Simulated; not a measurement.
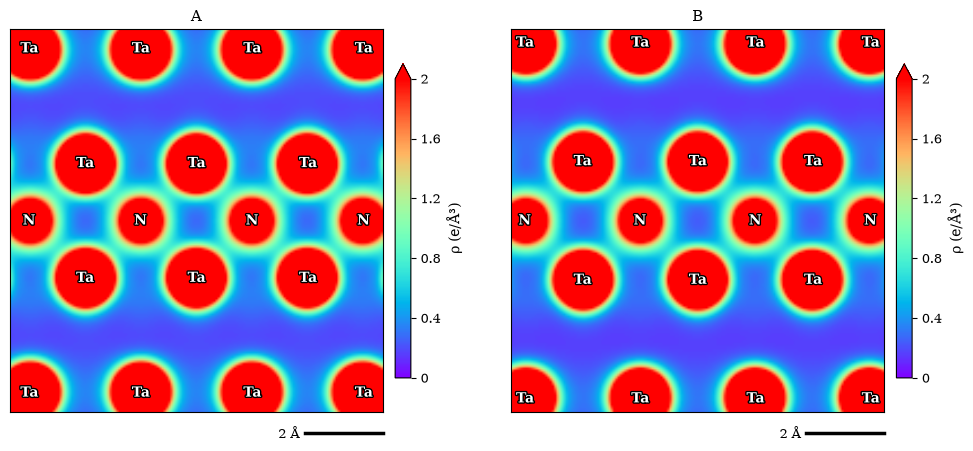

TaN. The valence pseudo-density of two cells that differ in size, on the (110) plane of each (indices in the axes of the calculation cell), at one length scale and on one colour scale; one has 10.8 and the other 12.0 Å³ an atom.

Computed with DFT, LDA, PAW with the program's default frozen-core files, scalar-relativistic.

The larger cell:

```
Ta N
1.0
     5.28669    0.00000    0.00000
    -2.64335    4.57841    0.00000
     0.00000    0.00000    2.96503
Ta N
3 3
Direct
  0.00000 0.00000 0.00000
  0.33333 0.66667 0.50000
  0.66667 0.33333 0.50000
  0.50000 0.00000 0.00000
  0.50000 0.50000 0.00000
  0.00000 0.50000 0.00000
```

The smaller cell: a = 5.115 Å, b = 5.115 Å, c = 2.869 Å, α = 90.00°, β = 90.00°, γ = 120.00°.

Which panel shows the smaller cell, and what does the compression change?

Panel A is the smaller cell, by 9 % in volume. From the larger cell to the smaller, the shortest Ta–Ta contact goes from 2.97 to 2.87 Å, and the density at its midpoint from 0.31 to 0.35 e/Å³; Ta–N goes from 2.13 to 2.06 Å, and the density at its midpoint from 0.69 to 0.81 e/Å³; the pressure goes from −21 to 9 GPa.

Run times: of two timed runs behind this (inputs of 6 atoms), the shorter needed 2.1 s of wall time and the longer 2.2 s, on 2 threads of Intel Xeon 6975P-C (Granite Rapids). Launch command: `dft run input.yaml --threads 2 --pin off --max-ram 8192MiB --backend cpu --events-out ev --progress --plain --runs-dir out`. The hosts were shared, so the times are rough. The program was a development build.
